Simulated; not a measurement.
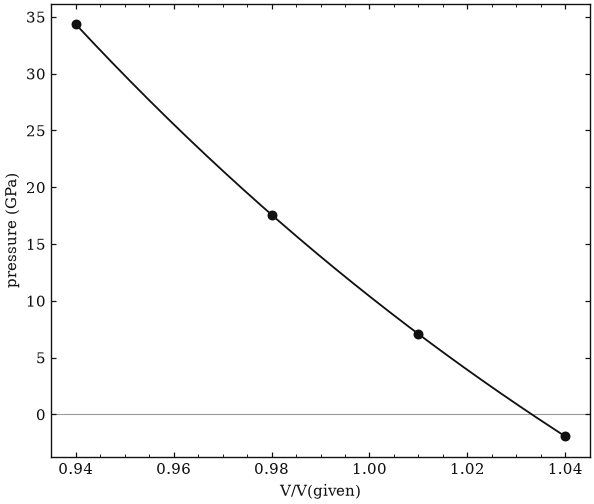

The plot gives the computed pressure against V/V(given).

Calculation: periodic Kohn-Sham DFT of a crystal at fixed atoms, scaled to the stated factor times the given cell; pressure positive in compression, energy less spherical unpolarised free atoms. Level: PBE.

For which of these solids was it computed?
A. TaN, P6/mmm (No. 191), 11.3 Å³/atom
B. HfO₂, Fm-3m (No. 225), 11.2 Å³/atom
C. Mg, P6_3/mmc (No. 194), 23.2 Å³/atom

Answer. A, TaN: pressure from −1.9 GPa to 34.3 GPa. The others give: Mg, pressure from −2.231 GPa to 1.926 GPa; HfO₂, pressure from −11.0 GPa to 14.2 GPa.

For HfO₂, limits of the calculation: no spin-orbit coupling on heavy atoms.

For Mg, limits of the calculation: no gap: field gradients move with the k mesh; the atomic fractions, and in a volume scan the shape, are frozen while scaling, which makes layered, chain and framework solids too stiff.

For TaN, limits of the calculation: field gradient without spin-orbit coupling on heavy atoms; no gap: field gradients move with the k mesh; no spin-orbit coupling on heavy atoms; the atomic fractions, and in a volume scan the shape, are frozen while scaling, which makes layered, chain and framework solids too stiff.

Timing: 18 timed runs behind this (inputs of 2 to 6 atoms) took 1.1 to 18 s of wall time each (median 1.5 s), on 1 to 2 threads of Intel Xeon 6975P-C (Granite Rapids) or Intel Xeon at 2.6 GHz (Ice Lake). Launch command of the longest: `dft run input.yaml --threads 2 --pin off --max-ram 6144MiB --backend cpu --events-out ev --progress --plain --runs-dir out`. The hosts were shared, and the program was a development build.
